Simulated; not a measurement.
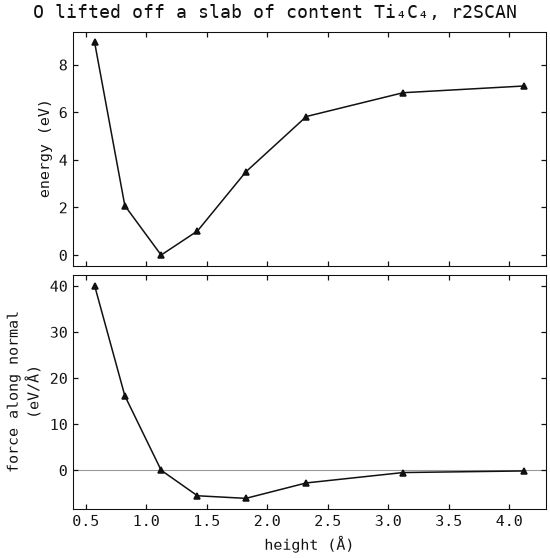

The plot gives the computed energy and force along normal against height for O lifted off a slab of content Ti₄C₄.

Cell as given: a = 3.060 Å, b = 3.060 Å, c = 25.492 Å, α = 90.00°, β = 90.00°, γ = 90.00°; 9 atoms.

How it was computed, with an electronic-structure code: energy and normal force of an adatom against its height over the highest atom of the given rigid slab, above the lowest point of a coarse grid of places, energies count from that point, plane waves with PAW datasets, Γ-centred k mesh. Level: r2SCAN, no spin polarisation.

- wave cutoff: 500 eV
- k mesh: 9×9×1
- occupations: Gaussian
- smearing width: 0.1 eV
- boundary: dipole corrected
- adsorbate: O

Tabulate the plotted points.

```csv
height (Å),energy (eV),force along normal (eV/Å)
0.573,8.944,40.1
0.823,2.076,16.2
1.123,0.000,0.0
1.423,1.010,-5.5
1.823,3.494,-6.1
2.323,5.821,-2.8
3.123,6.821,-0.5
4.123,7.104,-0.2
```

Caveats: atoms far too close; no spin polarisation, a magnetic state may lie lower; without spin the lifted atom lies too high; xc potential rough in thin density.

Wall times with 9 atoms in the input: r2SCAN single point (7 runs), 36 s to 1.8 min each; r2SCAN relaxation, 4.1 min. They ran on 2 threads of AMD EPYC 7R43 (Zen 3). This isn't a like-for-like benchmark. The hosts were shared, so the times are rough. The program was a development build.
